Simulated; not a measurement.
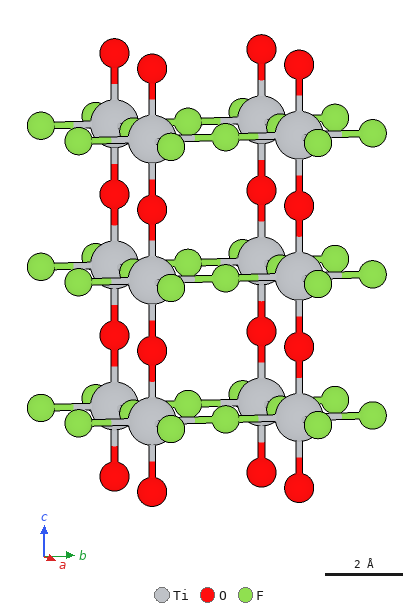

This is crystalline TiOF2 (set up in P4/mmm). The picture is a ball-and-stick view of the cell of the calculation, repeated 1 × 1 × 2 with one cell outlined, seen slightly off an axis.

Level of theory: DFT PBE, scalar-relativistic, plane waves, PAW. Settings: plane-wave cutoff 420 eV; k-point mesh 8 × 8 × 8; occupations gaussian; smearing width 0.02 eV; no spin polarisation.

Now this is done to it. The volume is changed by +6.0 %. The cell's shape and the atoms are relaxed at that volume.

Input file:
```yaml
crystal:
  lattice:
    - [4.0307296489, 0.0, 0.0]
    - [0.0, 4.0307296489, 0.0]
    - [0.0, 0.0, 3.746493451]
  atoms:
    - { symbol: Ti, position: [0.0, 0.0, 0.0] }
    - { symbol: O, position: [0.0, 0.0, 0.5] }
    - { symbol: F, position: [0.5, 0.0, 0.0] }
    - { symbol: F, position: [0.0, 0.5, 0.0] }
basis:
  ecutwfc: 420
kpoints:
  mp_grid: { grid: [8, 8, 8] }
hamiltonian:
  xc: pbe
scf:
  occupations: { method: gaussian, width: 0.02 }
output:
  forces: true
  stress: true
  eigenvalues: true
relax:
  adjacent_minimum: "off"
  f_tol: 0.01
  max_steps: 30
  cell: { stress_tol: 0.1, fix: [volume] }
```

Command:
```bash
dft run input.yaml --threads 1 --pin off --max-ram 2560MiB --backend cpu --events-out ev --progress --plain --runs-dir out
```

Question: What does the calculation give for the changed structure?

Answer: The energy rises by 18.1 meV per atom. The pressure goes from 0.0 to −6.4 GPa. The drawn cell changes as follows: a = b 3.946 → 4.039 Å (+2.4 %), c 3.688 → 3.732 Å (+1.2 %); the volume changes by +6.0 %. The atoms keep their places relative to the cell (all moves are under 0.005 Å). Among the bonded contacts that change: F–Ti 1.973 → 2.019 Å, O–Ti 1.844 → 1.866 Å. The space group stays P4/mmm (No. 123).

Drawn alike, the variant:

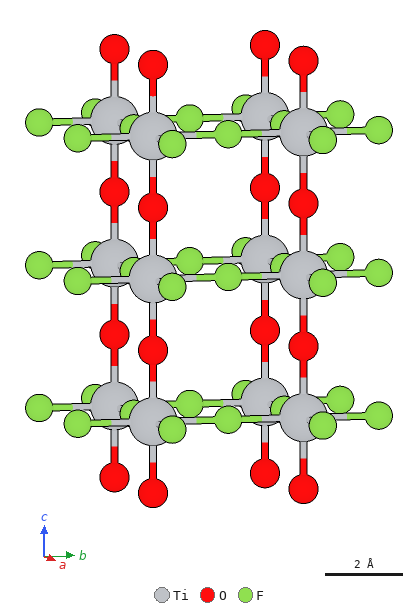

Wall times with 4 atoms in the input: PBE fixed-volume relaxation, 13 s; PBE single point, 30 s. They ran on one thread of Intel Xeon 6975P-C (Granite Rapids). This isn't a like-for-like benchmark. The hosts were shared with other jobs. The program was a development build.
